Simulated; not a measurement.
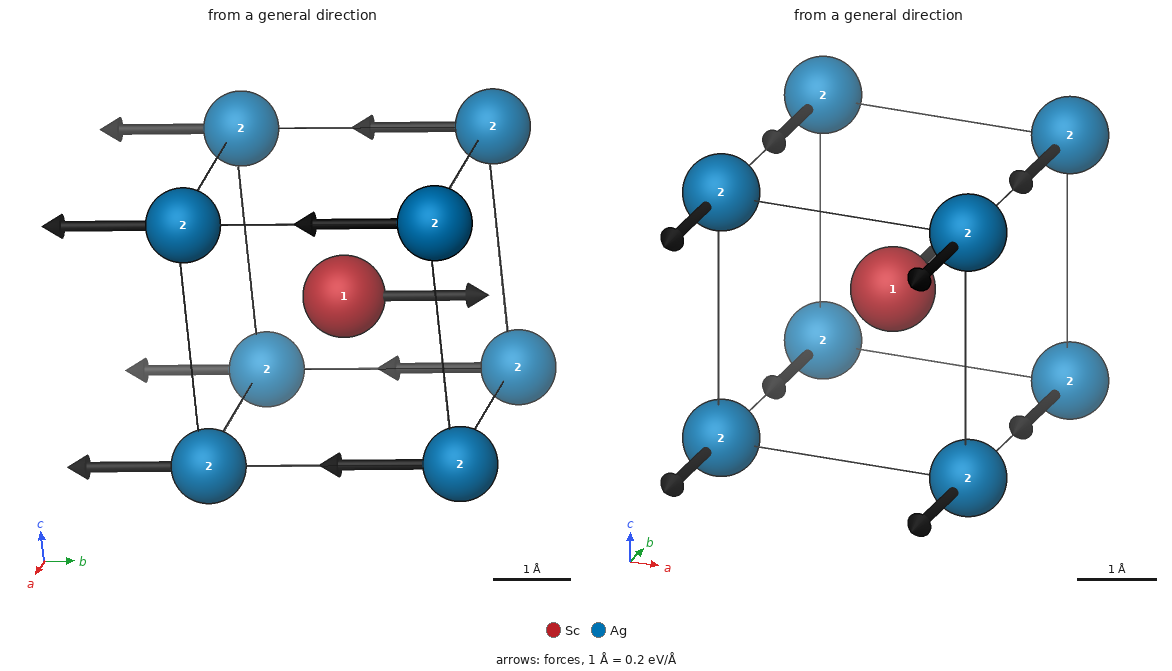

Shown here is a spheres-only view of the crystal, taken from two general directions. One simulation cell is framed, with atoms on its boundary repeated. The arrows are the computed forces on the atoms.

System: ScAg. Level of theory and settings: unnamed code, DFT PBE, scalar-relativistic, plane waves, PAW, E_cut = 420 eV, k-point mesh 12×12×12, Gaussian smearing of 0.1 eV, no spin polarisation.

Question: Are the forces small enough to call this converged?

Answer: No. The atoms still feel forces of up to about 0.29 eV/Å, far above a usual threshold of 0.01 to 0.03 eV/Å.

Question: Find the atom with the largest force.

Answer: Sc1 and Ag2, about 0.29 eV/Å.

Provenance: a structure as deposited in the Crystallography Open Database. The cell was then strained or its atoms displaced on purpose. It went into a calculation with the program.

Cost: the PBE single point behind this (2 atoms in its input) took 26 s of wall time on one thread (processor not recorded). The command was `dft run input.yaml --threads 1 --pin off --max-ram 1331MiB --backend cpu --events-out ev --progress --plain --runs-dir out`. The program was a development build.
